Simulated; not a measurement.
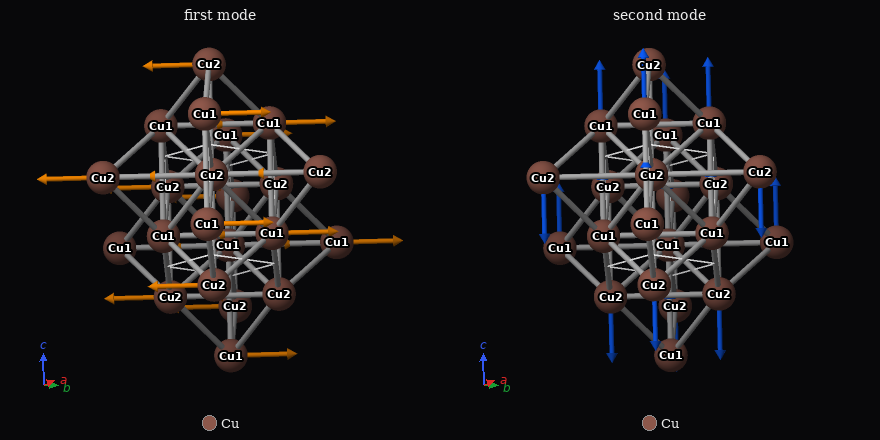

The system is Cu (Cmcm, No. 63; 2 atoms in the cell); the picture shows the reference structure; its two panels give the patterns of the first and the second mode as arrows. 
- The energy is mapped over two normal modes frozen in (zone-centre modes of the 2-atom cell of this scan).
- First axis: amplitude of mode 4 (99 cm⁻¹), largest displacement. Second axis: amplitude of mode 5 (163 cm⁻¹), largest displacement.
- Nothing is relaxed (the cell and all other modes fixed).
- Grid: 5 × 5 points; 9 points were computed and 16 follow by symmetry.
- Points are written as (first, second).
- Energies: eV per cell, counted from the lowest grid point.
- These are results of an electronic-structure code, DFT LDA, scalar-relativistic, plane waves, PAW, not measurements. Settings: cutoff 520 eV, k-mesh 20×20×18 in the order of the run's cell vectors, gaussian smearing 0.15 eV, no spin polarisation.

Its coordinates:

```xyz
2
Lattice="1.1989 -3.9072 0.0000 1.1989 3.9072 0.0000 0.0000 0.0000 2.4357" Properties=species:S:1:pos:R:3 pbc="T T T"
Cu    1.1989    2.8620    0.6089
Cu    1.1989   -2.8620    1.8268
```

Range: amplitude of mode 4 (99 cm⁻¹), largest displacement from −0.256 to 0.256 Å; amplitude of mode 5 (163 cm⁻¹), largest displacement from −0.22 to 0.22 Å.

Question: Predict the map.

Answer: The lowest grid point is at (0.000 Å, 0.00 Å). No other kind of well shows on this grid. The highest grid point, (−0.256 Å, −0.22 Å), lies 0.484 eV above the lowest.

```
second ↓, first →  −0.256  −0.128  0.000  0.128  0.256
             0.22   0.484   0.339  0.285  0.339  0.484
             0.11   0.223   0.115  0.074  0.115  0.223
             0.00   0.131   0.036  0.000  0.036  0.131
            −0.11   0.223   0.115  0.074  0.115  0.223
            −0.22   0.484   0.339  0.285  0.339  0.484
```

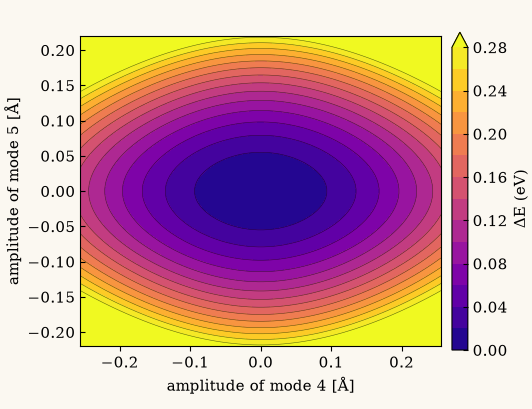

Drawn: filled contours, one colour for all values above the top of the scale. Between grid points the surface is interpolated.

Time for the 9 points that were run: 16 min on 2 threads of Arm Neoverse N1 (shared host).

PAW datasets: the set soft_1.
